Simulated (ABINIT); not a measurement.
**SrNbO3: optical-spectrum calculation (part 2 of 2)**

The same run, continued: SrNbO3 (5 atoms in the cell); Kohn-Sham DFT of a periodic cell, LDA, PseudoDojo NC SR LDA v0.4.1 standard, no spin polarisation (ABINIT 10.8.3); cutoff 952.4 eV, 8×8×8 k-mesh, fermi-dirac of 0.05 eV. The structure derives from a Materials Project entry.

Geometry of the input (Å; fractional positions):
```
4.0697  0.0000  0.0000
0.0000  4.0697  0.0000
0.0000  0.0000  4.0697
Nb 0.0000  0.0000  0.0000
Sr 0.5000  0.5000  0.5000
O  0.5000  0.0000  0.0000
O  0.0000  0.0000  0.5000
O  0.0000  0.5000  0.0000
```

Log, continued
```
--- !ResultsGS
iteration_state: {dtset: 1, }
comment   : Summary of ground state results
lattice_vectors:
- [  7.6905991,   0.0000000,   0.0000000, ]
- [  0.0000000,   7.6905991,   0.0000000, ]
- [  0.0000000,   0.0000000,   7.6905991, ]
lattice_lengths: [   7.69060,    7.69060,    7.69060, ]
lattice_angles: [ 90.000,  90.000,  90.000, ] # degrees, (23, 13, 12)
lattice_volume:   4.5486289E+02
convergence: {deltae:  3.553E-12, res2:  3.621E-14, residm:  2.522E-04, diffor: null, }
etotal    :  -1.46441333E+02
entropy   :   0.00000000E+00
fermie    :   3.65896916E-01
cartesian_stress_tensor: # hartree/bohr^3
- [  4.38545590E-04,   0.00000000E+00,   0.00000000E+00, ]
- [  0.00000000E+00,   4.38545590E-04,   0.00000000E+00, ]
- [  0.00000000E+00,   0.00000000E+00,   4.38545590E-04, ]
pressure_GPa:  -1.2902E+01
xred      :
- [  0.0000E+00,   0.0000E+00,   0.0000E+00, Nb]
- [  5.0000E-01,   5.0000E-01,   5.0000E-01, Sr]
- [  5.0000E-01,   0.0000E+00,   0.0000E+00,  O]
- [  0.0000E+00,   0.0000E+00,   5.0000E-01,  O]
- [  0.0000E+00,   5.0000E-01,   0.0000E+00,  O]
cartesian_forces: # hartree/bohr
- [ -0.00000000E+00,  -0.00000000E+00,  -0.00000000E+00, ]
- [ -0.00000000E+00,  -0.00000000E+00,  -0.00000000E+00, ]
- [ -0.00000000E+00,  -0.00000000E+00,  -0.00000000E+00, ]
- [ -0.00000000E+00,  -0.00000000E+00,  -0.00000000E+00, ]
- [ -0.00000000E+00,  -0.00000000E+00,  -0.00000000E+00, ]
force_length_stats: {min:   0.00000000E+00, max:   0.00000000E+00, mean:   0.00000000E+00, }
...

 Integrated electronic density in atomic spheres:
 ------------------------------------------------
 Atom  Sphere_radius  Integrated_density
    1        2.00000          9.31691571
    2        2.00000          6.72649081
    3        2.00000          6.22951468
    4        2.00000          6.22951468
    5        2.00000          6.22951468
================================================================================

 ----iterations are completed or convergence reached----

 Mean square residual over all n,k,spin=   20.799E-07; max=  25.215E-05
 reduced coordinates (array xred) for    5 atoms
       0.000000000000      0.000000000000      0.000000000000
       0.500000000000      0.500000000000      0.500000000000
       0.500000000000      0.000000000000      0.000000000000
       0.000000000000      0.000000000000      0.500000000000
       0.000000000000      0.500000000000      0.000000000000
 rms dE/dt=  0.0000E+00; max dE/dt=  0.0000E+00; dE/dt below (all hartree)
    1       0.000000000000      0.000000000000      0.000000000000
    2       0.000000000000      0.000000000000      0.000000000000
    3       0.000000000000      0.000000000000      0.000000000000
    4       0.000000000000      0.000000000000      0.000000000000
    5       0.000000000000      0.000000000000      0.000000000000

 cartesian coordinates (angstrom) at end:
    1      0.00000000000000     0.00000000000000     0.00000000000000
    2      2.03484487698068     2.03484487698068     2.03484487698068
    3      2.03484487698068     0.00000000000000     0.00000000000000
    4      0.00000000000000     0.00000000000000     2.03484487698068
    5      0.00000000000000     2.03484487698068     0.00000000000000

 cartesian forces (hartree/bohr) at end:
    1     -0.00000000000000    -0.00000000000000    -0.00000000000000
    2     -0.00000000000000    -0.00000000000000    -0.00000000000000
    3     -0.00000000000000    -0.00000000000000    -0.00000000000000
    4     -0.00000000000000    -0.00000000000000    -0.00000000000000
    5     -0.00000000000000    -0.00000000000000    -0.00000000000000
 frms,max,avg= 0.0000000E+00 0.0000000E+00   0.000E+00  0.000E+00  0.000E+00 h/b

 cartesian forces (eV/Angstrom) at end:
    1     -0.00000000000000    -0.00000000000000    -0.00000000000000
    2     -0.00000000000000    -0.00000000000000    -0.00000000000000
    3     -0.00000000000000    -0.00000000000000    -0.00000000000000
    4     -0.00000000000000    -0.00000000000000    -0.00000000000000
    5     -0.00000000000000    -0.00000000000000    -0.00000000000000
 frms,max,avg= 0.0000000E+00 0.0000000E+00   0.000E+00  0.000E+00  0.000E+00 e/A
 length scales=  7.690599052400  7.690599052400  7.690599052400 bohr
              =  4.069689753961  4.069689753961  4.069689753961 angstroms
 Fermi (or HOMO) energy (hartree) =   0.36590   Average Vxc (hartree)=  -0.42974
 Eigenvalues (hartree) for nkpt=  20  k points:
 kpt#   1, nband= 25, wtk=  0.01563, kpt=  0.0625  0.0625  0.0625 (reduced coord)
  -1.70862   -0.96387   -0.83536   -0.83536   -0.83534   -0.36891   -0.34783   -0.34783
  -0.30168   -0.30168   -0.30024    0.15547    0.15949    0.15949    0.19311    0.19311
   0.20210    0.21499    0.21843    0.21843    0.33245    0.33407    0.33407    0.43196
   0.43723
      occupation numbers for kpt#   1
   2.00000    2.00000    2.00000    2.00000    2.00000    2.00000    2.00000    2.00000
   2.00000    2.00000    2.00000    2.00000    2.00000    2.00000    2.00000    2.00000
   2.00000    2.00000    2.00000    2.00000    2.00000    2.00000    2.00000    0.00000
   0.00000
 prteigrs : prtvol=0 or 1, do not print more k-points.

--- !EnergyTerms
iteration_state     : {dtset: 1, }
comment             : Components of total free energy in Hartree
kinetic             :  6.02266741351590E+01
hartree             :  2.81023707816806E+01
xc                  : -3.37454577656554E+01
Ewald energy        : -1.07832511586683E+02
psp_core            :  4.20622422255418E+00
local_psp           : -1.02507772361453E+02
non_local_psp       :  5.10966164380012E+00
internal            : -1.46440810930597E+02
'-kT*entropy'       : -5.21635055984406E-04
total_energy        : -1.46441332565653E+02
total_energy_eV     : -3.98487166282014E+03
band_energy         : -1.10276365693922E+01
...

 Cartesian components of stress tensor (hartree/bohr^3)
  sigma(1 1)=  4.38545590E-04  sigma(3 2)=  0.00000000E+00
  sigma(2 2)=  4.38545590E-04  sigma(3 1)=  0.00000000E+00
  sigma(3 3)=  4.38545590E-04  sigma(2 1)=  0.00000000E+00

-Cartesian components of stress tensor (GPa)         [Pressure= -1.2902E+01 GPa]
- sigma(1 1)=  1.29024567E+01  sigma(3 2)=  0.00000000E+00
- sigma(2 2)=  1.29024567E+01  sigma(3 1)=  0.00000000E+00
- sigma(3 3)=  1.29024567E+01  sigma(2 1)=  0.00000000E+00

================================================================================
== DATASET  2 ==================================================================

--- !DatasetInfo
iteration_state: {dtset: 2, }
dimensions: {natom: 5, nkpt: 20, mband: 30, nsppol: 1, nspinor: 1, nspden: 1, mpw: 4533, }
cutoff_energies: {ecut:  35.0, pawecutdg:  -1.0, }
electrons: {nelect:   4.10000000E+01, charge:   0.00000000E+00, occopt:   3.00000000E+00, tsmear:   1.83747000E-03, }
meta: {optdriver: 0, ionmov: 0, optcell: 0, iscf: -3, paral_kgb: 0, }
...

 mkfilename : getden/=0, take file _DEN from output of DATASET   1.

 Exchange-correlation functional for the present dataset will be:
  LDA: Perdew-Wang 92 LSD fit to Ceperley-Alder data - ixc=7
  J.P.Perdew and Y.Wang, PRB 45, 13244 (1992)

 Real(R)+Recip(G) space primitive vectors, cartesian coordinates (Bohr,Bohr^-1):
 R(1)=  7.6905991  0.0000000  0.0000000  G(1)=  0.1300289  0.0000000  0.0000000
 R(2)=  0.0000000  7.6905991  0.0000000  G(2)=  0.0000000  0.1300289  0.0000000
 R(3)=  0.0000000  0.0000000  7.6905991  G(3)=  0.0000000  0.0000000  0.1300289
 Unit cell volume ucvol=  4.5486289E+02 bohr^3
 Angles (23,13,12)=  9.00000000E+01  9.00000000E+01  9.00000000E+01 degrees

 getcut: wavevector=  0.0000  0.0000  0.0000  ngfft=  45  45  45
         ecut(hartree)=     35.000   => boxcut(ratio)=   2.14829
--------------------------------------------------------------------------------

================================================================================

--- !BeginCycle
iteration_state: {dtset: 2, }
solver: {iscf: -3, nstep: 120, nline: 4, wfoptalg: 0, }
tolerances: {tolwfr: 1.00E-12, }
...

     iter   Etot(hartree)      deltaE(h)  residm     vres2
 Non-SCF case, kpt    1 (  0.06250  0.06250  0.06250), residuals and eigenvalues=
  4.29E-13  4.58E-13  2.78E-13  1.84E-13  2.31E-13  5.08E-13  8.93E-13  1.54E-13
  1.91E-13  1.96E-13  1.34E-13  6.23E-13  9.66E-13  5.22E-13  6.39E-13  2.46E-13
  4.88E-13  2.40E-13  6.96E-13  1.66E-13  6.60E-13  7.14E-13  5.97E-13  5.17E-13
  2.19E-13  1.24E-13  7.14E-13  3.28E-07  4.34E-05  3.24E-13
 -1.7086E+00 -9.6387E-01 -8.3536E-01 -8.3536E-01 -8.3534E-01 -3.6891E-01
 -3.4783E-01 -3.4783E-01 -3.0168E-01 -3.0168E-01 -3.0024E-01  1.5547E-01
  1.5949E-01  1.5949E-01  1.9311E-01  1.9311E-01  2.0210E-01  2.1499E-01
  2.1843E-01  2.1843E-01  3.3245E-01  3.3407E-01  3.3407E-01  4.3195E-01
  4.3723E-01  4.3723E-01  4.8204E-01  4.8204E-01  5.4856E-01  5.5014E-01
 prteigrs : prtvol=0 or 1, do not print more k-points.

--- !ResultsGS
iteration_state: {dtset: 2, }
comment   : Summary of ground state results
lattice_vectors:
- [  7.6905991,   0.0000000,   0.0000000, ]
- [  0.0000000,   7.6905991,   0.0000000, ]
- [  0.0000000,   0.0000000,   7.6905991, ]
lattice_lengths: [   7.69060,    7.69060,    7.69060, ]
lattice_angles: [ 90.000,  90.000,  90.000, ] # degrees, (23, 13, 12)
lattice_volume:   4.5486289E+02
convergence: {deltae:  0.000E+00, res2:  0.000E+00, residm:  9.971E-13, diffor:  0.000E+00, }
etotal    :  -1.46441333E+02
entropy   :   0.00000000E+00
fermie    :   3.65896915E-01
cartesian_stress_tensor: null
pressure_GPa: null
xred      :
- [  0.0000E+00,   0.0000E+00,   0.0000E+00, Nb]
- [  5.0000E-01,   5.0000E-01,   5.0000E-01, Sr]
- [  5.0000E-01,   0.0000E+00,   0.0000E+00,  O]
- [  0.0000E+00,   0.0000E+00,   5.0000E-01,  O]
- [  0.0000E+00,   5.0000E-01,   0.0000E+00,  O]
cartesian_forces: null
force_length_stats: {min: null, max: null, mean: null, }
...

 Integrated electronic density in atomic spheres:
 ------------------------------------------------
 Atom  Sphere_radius  Integrated_density
    1        2.00000          9.31691608
    2        2.00000          6.72649083
    3        2.00000          6.22951449
    4        2.00000          6.22951449
    5        2.00000          6.22951449
================================================================================

 ----iterations are completed or convergence reached----

 Mean square residual over all n,k,spin=   55.204E-14; max=  99.709E-14
 reduced coordinates (array xred) for    5 atoms
       0.000000000000      0.000000000000      0.000000000000
       0.500000000000      0.500000000000      0.500000000000
       0.500000000000      0.000000000000      0.000000000000
       0.000000000000      0.000000000000      0.500000000000
       0.000000000000      0.500000000000      0.000000000000

 cartesian coordinates (angstrom) at end:
    1      0.00000000000000     0.00000000000000     0.00000000000000
    2      2.03484487698068     2.03484487698068     2.03484487698068
    3      2.03484487698068     0.00000000000000     0.00000000000000
    4      0.00000000000000     0.00000000000000     2.03484487698068
    5      0.00000000000000     2.03484487698068     0.00000000000000
 length scales=  7.690599052400  7.690599052400  7.690599052400 bohr
              =  4.069689753961  4.069689753961  4.069689753961 angstroms
 Eigenvalues (hartree) for nkpt=  20  k points:
 kpt#   1, nband= 30, wtk=  0.01563, kpt=  0.0625  0.0625  0.0625 (reduced coord)
  -1.70862   -0.96387   -0.83536   -0.83536   -0.83534   -0.36891   -0.34783   -0.34783
  -0.30168   -0.30168   -0.30024    0.15547    0.15949    0.15949    0.19311    0.19311
   0.20210    0.21499    0.21843    0.21843    0.33245    0.33407    0.33407    0.43195
   0.43723    0.43723    0.48204    0.48204    0.54856    0.55014
      occupation numbers for kpt#   1
   2.00000    2.00000    2.00000    2.00000    2.00000    2.00000    2.00000    2.00000
   2.00000    2.00000    2.00000    2.00000    2.00000    2.00000    2.00000    2.00000
   2.00000    2.00000    2.00000    2.00000    2.00000    2.00000    2.00000    0.00000
   0.00000    0.00000    0.00000    0.00000    0.00000    0.00000
 prteigrs : prtvol=0 or 1, do not print more k-points.

--- !EnergyTerms
iteration_state     : {dtset: 2, }
comment             : Components of total free energy in Hartree
kinetic             :  6.02266726950752E+01
hartree             :  2.81023707816806E+01
xc                  : -3.37454577656554E+01
Ewald energy        : -1.07832511586683E+02
psp_core            :  4.20622422255418E+00
local_psp           : -1.02507772361453E+02
non_local_psp       :  5.10966268262671E+00
internal            : -1.46440811331854E+02
'-kT*entropy'       : -5.21635057398026E-04
total_energy        : -1.46441332966912E+02
...

--- !EnergyTermsDC
iteration_state     : {dtset: 2, }
comment             : '"Double-counting" decomposition of free energy'
band_energy         : -1.10276365925320E+01
Ewald energy        : -1.07832511586683E+02
psp_core            :  4.20622422255418E+00
xc_dc               : -3.17868869739309E+01
internal            : -1.46440810930591E+02
'-kT*entropy'       : -5.21635057398026E-04
total_energy_dc     : -1.46441332565649E+02
...

================================================================================
== DATASET  3 ==================================================================

--- !DatasetInfo
iteration_state: {dtset: 3, }
dimensions: {natom: 5, nkpt: 20, mband: 26, nsppol: 1, nspinor: 1, nspden: 1, mpw: 4533, }
cutoff_energies: {ecut:  35.0, pawecutdg:  -1.0, }
electrons: {nelect:   4.10000000E+01, charge:   0.00000000E+00, occopt:   3.00000000E+00, tsmear:   1.83747000E-03, }
meta: {optdriver: 8, wfk_task: 7, }
...

 mkfilename : getwfk/=0, take file _WFK from output of DATASET   2.

 Exchange-correlation functional for the present dataset will be:
  LDA: Perdew-Wang 92 LSD fit to Ceperley-Alder data - ixc=7
  J.P.Perdew and Y.Wang, PRB 45, 13244 (1992)

--------------------------------------------------------------------------------

 Computation of velocity matrix elements (DDK)

 Parameters extracted from the Abinit header:
    ecut:     35.0
    nkpt:    512
    mband:   30
    nsppol:  1
    nspinor: 1
    useylm:  0
    inclvkb: 2
    bmin: 1, bmax: 30
    Computing diagonal and off-diagonal matrix elements
    Between band index bmin: 1, bmax: 30

== END DATASET(S) ==============================================================
================================================================================

 -outvars: echo values of variables after computation  --------
            acell      7.6905990524E+00  7.6905990524E+00  7.6905990524E+00 Bohr
           etotal1    -1.4644133257E+02
           etotal2    -1.4644133257E+02
           etotal3     0.0000000000E+00
            fcart1    -0.0000000000E+00 -0.0000000000E+00 -0.0000000000E+00
                      -0.0000000000E+00 -0.0000000000E+00 -0.0000000000E+00
                      -0.0000000000E+00 -0.0000000000E+00 -0.0000000000E+00
                      -0.0000000000E+00 -0.0000000000E+00 -0.0000000000E+00
                      -0.0000000000E+00 -0.0000000000E+00 -0.0000000000E+00
            fcart3     0.0000000000E+00  0.0000000000E+00  0.0000000000E+00
                       0.0000000000E+00  0.0000000000E+00  0.0000000000E+00
                       0.0000000000E+00  0.0000000000E+00  0.0000000000E+00
                       0.0000000000E+00  0.0000000000E+00  0.0000000000E+00
                       0.0000000000E+00  0.0000000000E+00  0.0000000000E+00
           strten1     4.3854559008E-04  4.3854559008E-04  4.3854559008E-04
                       0.0000000000E+00  0.0000000000E+00  0.0000000000E+00
           strten3     0.0000000000E+00  0.0000000000E+00  0.0000000000E+00
                       0.0000000000E+00  0.0000000000E+00  0.0000000000E+00
           xangst      0.0000000000E+00  0.0000000000E+00  0.0000000000E+00
                       2.0348448770E+00  2.0348448770E+00  2.0348448770E+00
                       2.0348448770E+00  0.0000000000E+00  0.0000000000E+00
                       0.0000000000E+00  0.0000000000E+00  2.0348448770E+00
                       0.0000000000E+00  2.0348448770E+00  0.0000000000E+00
             xred      0.0000000000E+00  0.0000000000E+00  0.0000000000E+00
                       5.0000000000E-01  5.0000000000E-01  5.0000000000E-01
                       5.0000000000E-01  0.0000000000E+00  0.0000000000E+00
                       0.0000000000E+00  0.0000000000E+00  5.0000000000E-01
                       0.0000000000E+00  5.0000000000E-01  0.0000000000E+00
 Calculation completed.
```

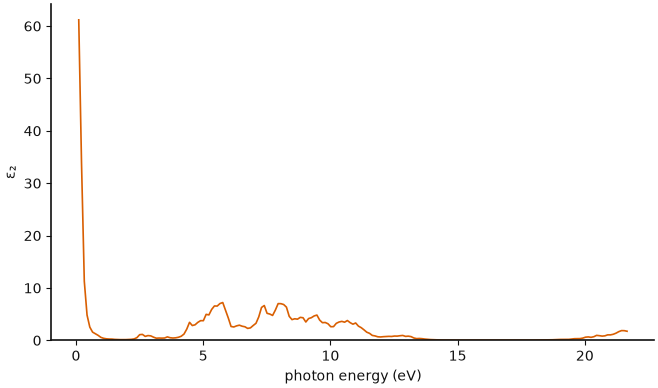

**Figure 1.** Imaginary part of the dielectric function (first component that the program prints). The highest peak, 61.2, lies at 0.11 eV.
